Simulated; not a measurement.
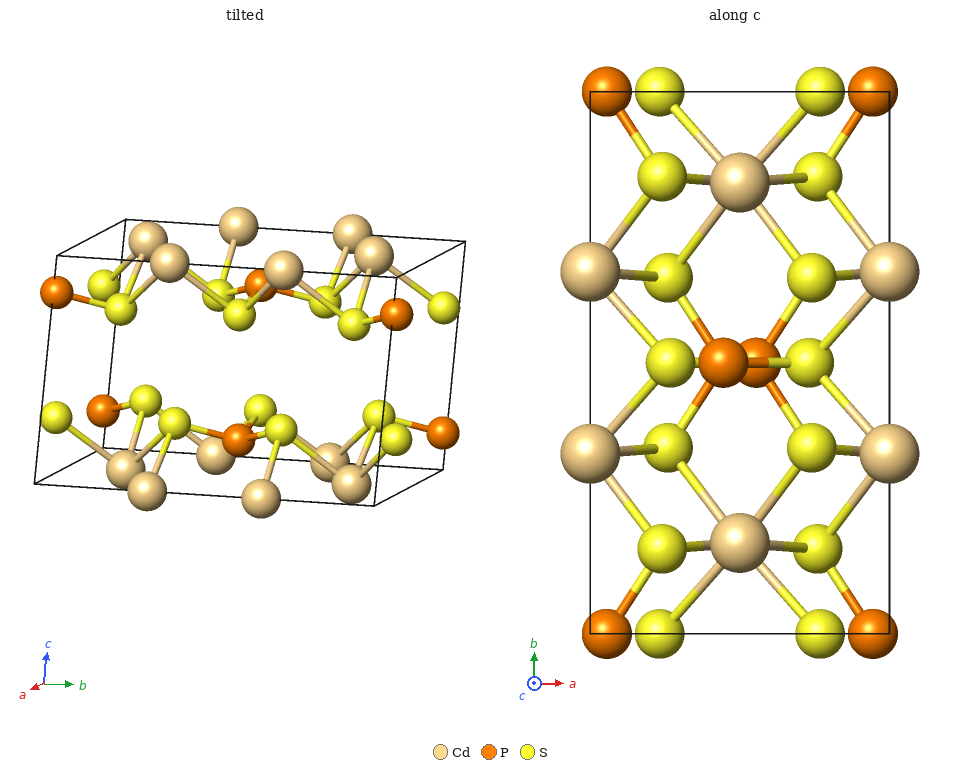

We look at a ball-and-stick model of the crystal slightly off an axis and along the c axis. The frame is the conventional unit cell; atoms at its boundary are shown with their periodic copies.

CdPS3, space group C2/m (No. 12), a = 6.213 Å, b = 10.762 Å, c = 6.892 Å, α = 90.00°, β = 107.18°, γ = 90.00°. The cell started as a structure listed in the Materials Project. Earlier steps of the study may have refined or changed the cell and positions. It was run through an electronic-structure code as a DFT input.

This one geometry was computed with an electronic-structure code (DFT, plane waves, PAW) at six levels of theory: PBE0, r2SCAN, r2SCAN0, LDA, PBE and PBE with spin-orbit coupling.

**Which level gives the highest pressure at this volume, and what does that say about its equilibrium volume?**

Highest: PBE (2.7 GPa) and PBE with spin-orbit coupling (2.7 GPa), which points to the largest equilibrium volume. Lowest, with the smallest volume: LDA (-2.2 GPa). Levels within 0.5 GPa of each other can't be told apart.

**How does the band gap change with the level of theory?**

LDA: a gap of 1.54 eV, indirect; PBE with spin-orbit coupling: a gap of 1.79 eV, indirect; PBE: a gap of 1.80 eV, indirect; r2SCAN: a gap of 2.30 eV, indirect; PBE0: a gap of 3.57 eV, indirect; r2SCAN0: a gap of 3.89 eV, indirect.

**Collect the results in a table.**

| level | cutoff (eV) | k-mesh of the run's cell | gap (eV) | pressure (GPa) |
| --- | --- | --- | --- | --- |
| PBE0 | 420 | 4×4×2 | 3.57 | 0.5 |
| r2SCAN | 500 | 6×6×4 | 2.30 | 0.8 |
| r2SCAN0 | 500 | 4×4×2 | 3.89 | -0.4 |
| LDA | 420 | 6×6×4 | 1.54 | -2.2 |
| PBE | 420 | 6×6×4 | 1.80 | 2.7 |
| PBE with spin-orbit coupling | 420 | 6×6×4 | 1.79 | 2.7 |

Gaps are taken on the k-mesh, the band path or extra points of each run.

Cost: 6 timed runs behind this (inputs of 10 atoms) took 14 s to 4.7 min of wall time each (median 60 s), on 4 threads of Intel Xeon Platinum 8259CL (Skylake/Cascade Lake). Of these: LDA single point, 14 s; PBE band structure, 16 s; r2SCAN single point, 33 s; PBE0 single point, 3.1 min; r2SCAN0 single point, 4.7 min. Launch command: `dft run input.yaml --threads 4 --pin off --max-ram 7372MiB --backend cpu --events-out ev --progress --plain --runs-dir out`. The times give a sense of scale, and aren't a controlled comparison. The hosts were shared with other jobs. The program was a development build.
